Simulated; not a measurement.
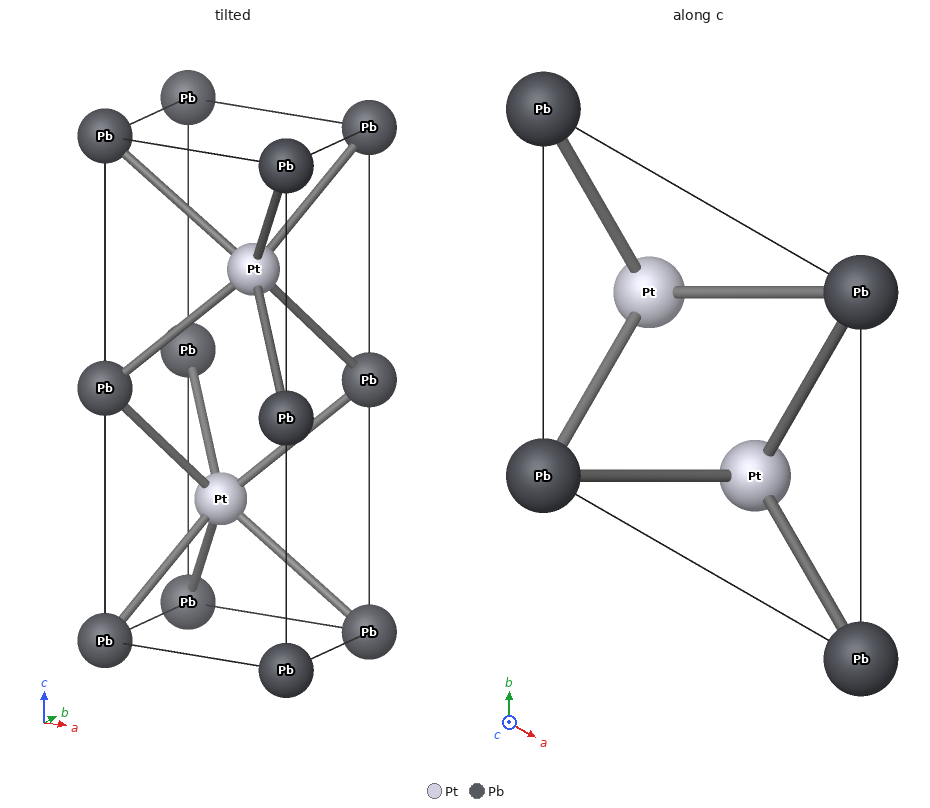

The image is a ball-and-stick drawing of a crystal, viewed slightly off an axis and along the c axis. The lines enclose the conventional unit cell; boundary atoms appear with their images. Cell: a = 3.86 Å, b = 3.86 Å, c = 7.29 Å, α = 90.00°, β = 90.00°, γ = 120.00°.

Origin of the cell: a structure as deposited in the Crystallography Open Database. Earlier steps of the study may have refined or changed the cell and positions. It was run through an electronic-structure code as a DFT input.

Describe the arrangement of the atoms.

Answer. It has the composition PtPb. Its lattice is primitive hexagonal, its space group P6_3/mmc (No. 194). It belongs to the family called nickel arsenide (NiAs) type. The cell comprises 2 formula units: 2 Pt, 2 Pb. About every Pt there are six Pb in a trigonal prismatic arrangement at about 2.9 Å. Pb sits among six Pt in a distorted octahedral arrangement at about 2.9 Å. The bonds build a three-dimensional framework.

Run with an electronic-structure code, DFT PBE, scalar-relativistic, plane waves, PAW and these settings: plane waves up to 420 eV, the zone sampled with 12×12×6 points, Gaussian smearing of 0.1 eV, no spin polarisation.

Predict the gap.

Answer. No gap: in this calculation bands cross the Fermi level.

List the Bader charges.

Answer. Pt -0.70 e; Pb +0.70 e.

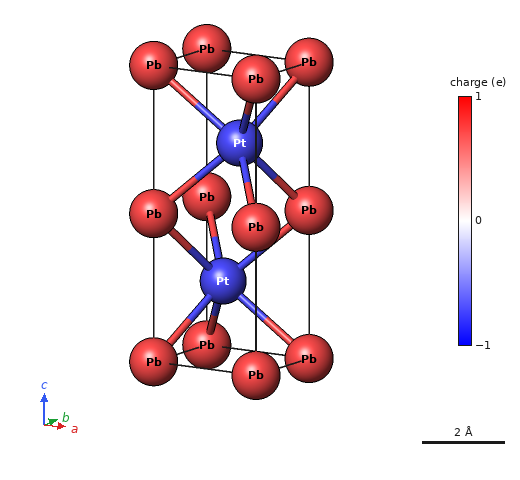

The atoms coloured by those charges. The run's cell of 4 atoms is drawn.

Does this geometry sit at a stationary point of the energy?

Answer. Yes. All forces vanish to within 0.01 eV/Å. The pressure is 0.0 GPa, close to zero.

The PBE single point behind this (4 atoms in its input) took 60 s of wall time on one thread of Intel Xeon Platinum 8488C (Sapphire Rapids). Launch command: `dft run input.yaml --threads 1 --pin off --max-ram 2560MiB --backend cpu --events-out ev --progress --plain --runs-dir out`. The host was shared with other jobs. The program was a development build.
